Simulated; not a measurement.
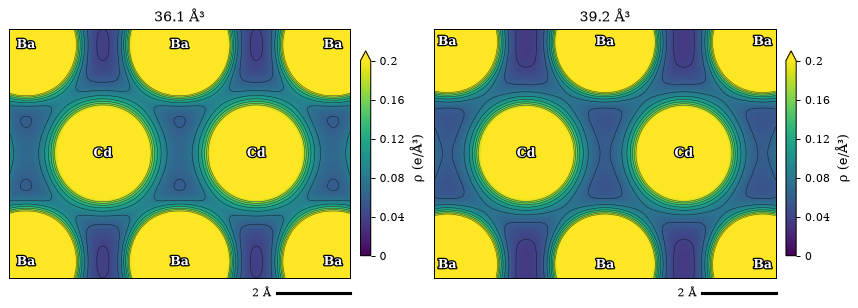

BaCd. The valence electron density of cells scaled evenly to different volumes (given per atom above each panel), on the (011̄) plane of each (indices in the axes of the cell below), at one length scale and on one colour scale.

A structure from a database of computed crystals, not necessarily the ambient phase.

These are results of DFT, PBEsol, PAW with the program's default frozen-core files, scalar-relativistic, not measurements.

In a PAW calculation such maps are meaningful between the atoms, not at the nuclei.

The largest cell:

```xyz
2
Lattice="4.2801 0.0000 0.0000 0.0000 4.2801 0.0000 0.0000 0.0000 4.2801" Properties=species:S:1:pos:R:3 pbc="T T T"
Ba    0.0000    0.0000    0.0000
Cd    2.1401    2.1401    2.1401
```

| volume (Å³/atom) | Ba–Cd contact in the plane (Å) | ρ at its midpoint (e/Å³) | pressure (GPa) | 
| --- | --- | --- | --- |
| 36.15 | 3.608 | 0.089 | −0.3 | 
| 38.44 | 3.682 | ? | ? | 
| 39.21 | 3.707 | 0.077 | −1.9 | 

**Estimate the missing row, and compare with the calculation.**

Over the known rows ln ρ falls by 1.46 per Å of Ba–Cd distance (the line through the two), which gives 0.080 e/Å³ at 3.682 Å; the calculation gives 0.080 e/Å³. For the pressure, a straight line in volume between the neighbouring rows gives −1.5 GPa; the calculation gives −1.6.

Timing: 3 timed runs behind this (inputs of 2 atoms) took 5.6 to 14 s of wall time each, on one thread (processor not recorded). Launch command: `dft run input.yaml --threads 1 --pin off --max-ram 2048MiB --backend cpu --events-out ev --progress --plain --runs-dir out`. The program was a development build.
